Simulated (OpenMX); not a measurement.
**Energy of Li₂S along an even scaling of the cell**

System: Li₂S (Fm-3m, 3 atoms in the cell).
Method: Kohn-Sham DFT of a periodic cell, PBE, OpenMX 2013 PBE set, no spin polarisation (OpenMX 3.8.5).

The 7 runs differ only in the geometry, by an even scaling of the cell at fixed fractional positions. The structure derives from an entry of the Crystallography Open Database.

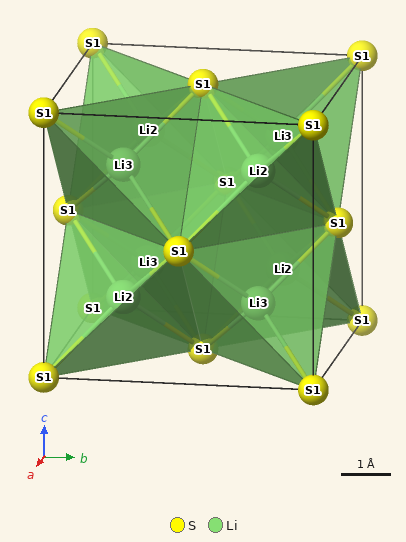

Figure 1. The structure of run 4 (polyhedral view of the cell 4 times as large as that of the calculation, set on its symmetry axes, seen slightly off an axis; polyhedra are completed across the faces of the cell; atoms are numbered from 1 in the order of the input).

**Input of run 4**
```
System.CurrrentDirectory             ./
System.Name                          Li2S
DATA.PATH                            ./DFT_DATA13
level.of.stdout                      1
level.of.fileout                     0
Species.Number                       2
<Definition.of.Atomic.Species
  S   S7.0-s2p2d1f1          S_PBE13
  Li  Li8.0-s3p2             Li_PBE13
Definition.of.Atomic.Species>

Atoms.Number                         3
Atoms.SpeciesAndCoordinates.Unit     FRAC
<Atoms.SpeciesAndCoordinates
    1  S     0.0000000000    0.0000000000    0.0000000000   3.000  3.000
    2  Li    0.7500000000    0.7500000000    0.7500000000   1.500  1.500
    3  Li    0.2500000000    0.2500000000    0.2500000000   1.500  1.500
Atoms.SpeciesAndCoordinates>

Atoms.UnitVectors.Unit               Ang
<Atoms.UnitVectors
     0.0000000000    2.8445000000    2.8445000000
     2.8445000000    0.0000000000    2.8445000000
     2.8445000000    2.8445000000    0.0000000000
Atoms.UnitVectors>

scf.XcType                           GGA-PBE
scf.SpinPolarization                 off
scf.ElectronicTemperature            580.226
scf.energycutoff                     300.0
scf.maxIter                          100
scf.EigenvalueSolver                 band
scf.Kgrid                            9 9 9
scf.Mixing.Type                      rmm-diisk
scf.Init.Mixing.Weight               0.05
scf.Min.Mixing.Weight                0.001
scf.Max.Mixing.Weight                0.3
scf.Mixing.History                   25
scf.Mixing.StartPulay                8
scf.criterion                        1.0e-8
scf.stress.tensor                    on
MD.Type                              nomd
```

Command:
```bash
openmx Li2S.dat -nt 1 > Li2S.std
```

Lattice vectors (Å) and fractional positions of run 4:
```
   0.000000    2.844500    2.844500
   2.844500    0.000000    2.844500
   2.844500    2.844500    0.000000
S   0.000000  0.000000  0.000000
Li  0.750000  0.750000  0.750000
Li  0.250000  0.250000  0.250000
```

Run 5 has the same physical settings and fractional positions; its lattice vectors (Å) are:
```
   0.000000    2.863338    2.863338
   2.863338    0.000000    2.863338
   2.863338    2.863338    0.000000
```

**Results, with one run withheld**

```csv
run,volume per atom (Å³),"free energy per atom, from the lowest run given (meV)",gap on the mesh (eV)
1,14.423,16.89,3.73
2,14.730,9.50,3.76
3,15.037,4.22,3.79
4,15.344,1.05,3.82
5,15.650,?,?
6,15.957,0.00,3.87
7,16.264,1.76,3.89
```

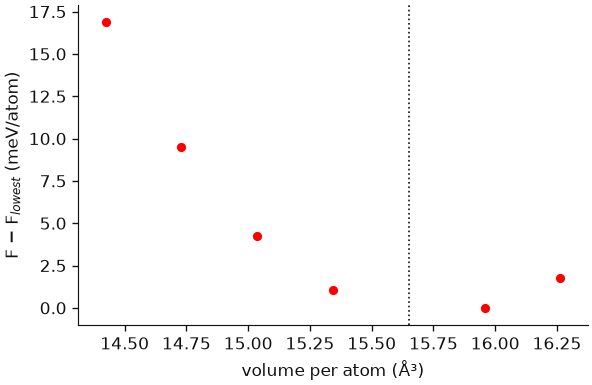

Figure 2. Free energy per atom of the runs given; the dotted line marks run 5.

What should run 5 give?

A cubic polynomial in V^(−2/3) (the Birch–Murnaghan form), fitted to the 6 runs given, misses them by at most 0.04 meV per atom. With x = V^(−2/3) − 0.16247 Å⁻², it reads F = 1.6515 + 1237.3 x + 1.8773e+05 x² + 14559 x³ (meV per atom). At run 5 it gives −0.31 meV per atom, and the run itself gives −0.26. The fit has its minimum at 15.747 Å³ per atom, where V d²F/dV² gives 43 GPa: the bulk modulus at this level, since symmetry fixes the shape and the positions. The gap on the mesh goes, without turning, from 3.73 eV in run 1 to 3.89 eV in run 7; run 5 has 3.85 eV. These are gaps of this functional on this mesh, which can miss the band edges; they aren't the measured gap.

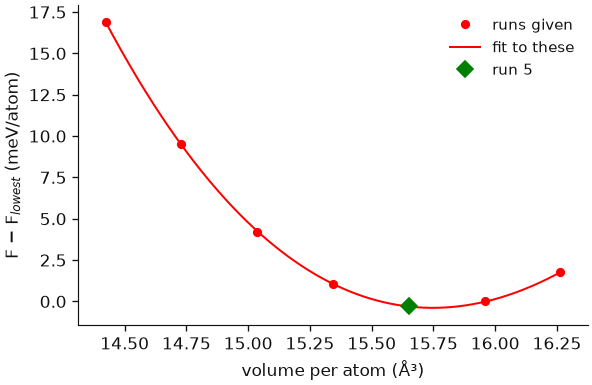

Figure 3. The fit and the withheld run.

**Some lines of the output (run 5)**
```
[...]
  Cell_Volume =    316.843271630462 (Bohr^3)
        Total energy (Hartree) at MD = 1
   kloop=0
   kloop=1
   kloop=364
```

Notes: With a small basis of atomic orbitals these values can differ much from converged plane-wave results.

Time and hardware: 7 timed runs behind this (PBE single point; inputs of 3 atoms) took 94 s to 1.8 min of wall time each (median 98 s), on one thread of Arm Neoverse V1. The hosts were shared with other jobs.
